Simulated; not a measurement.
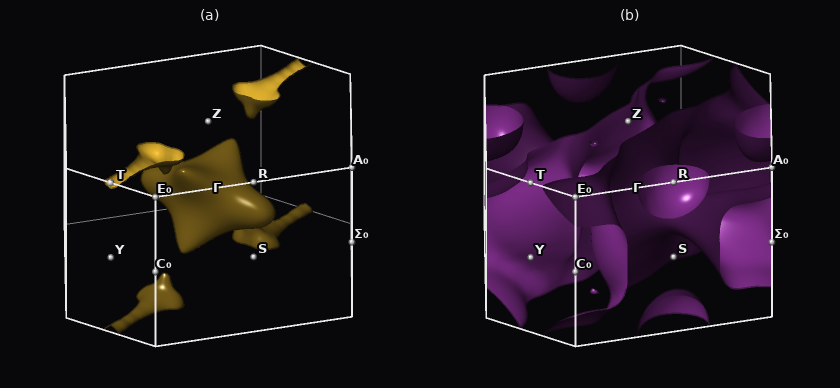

A computed Fermi surface in the first Brillouin zone. Each panel holds one band. The brighter face of a sheet looks towards empty states.

Q: Which lattice has this zone with these labels?

A: Base-centred orthorhombic.

Q: What do the sheets look like?

A: Panel (a): one hole pocket centred at Γ (3.2 % of the zone) and one hole pocket centred at T (0.72 % of the zone).
Panel (b): two hole pockets centred at R (each 2.0 % of the zone), an open sheet between a empty part that runs through the repeated zones in all directions and a filled one that does so in two and specks under 0.04 % of the zone, which the mesh doesn't resolve and which may come from the interpolation.
A pocket cut by a face of the zone is counted once with the part on the opposite face.
The shape of the surface of panel (b) changes its kind within 0.04 eV of this level, so small parts may appear, vanish, join or separate.

The surface was computed for Ta2H in space group C222; other compounds with the same structure and electron count can look alike.

These are results of an electronic-structure code, DFT PBE, scalar-relativistic, plane waves, PAW; levels and slopes on a dense k mesh at the converged density, not measurements. No spin polarisation. k mesh for the levels: 22×22×14. The geometry was not relaxed. The cell comes from a database of computed structures, not from a measurement.

Spin-orbit coupling is left out; with Ta it can split, shift or remove sheets. The mesh is coarse (steps of 0.10 Å⁻¹). Necks and pockets thinner than about two mesh steps aren't resolved, so separate pockets may in truth be joined.

The run behind this (3 atoms in its input) took 91 s of wall time on one thread of Arm Neoverse V1, with a peak memory of 0.61 GiB. Command: `dft run input.yaml --threads 1 --pin off --max-ram 3072MiB --backend cpu --events-out ev --progress --plain --runs-dir out`. The host was shared, so the time is rough. The program was a development build.
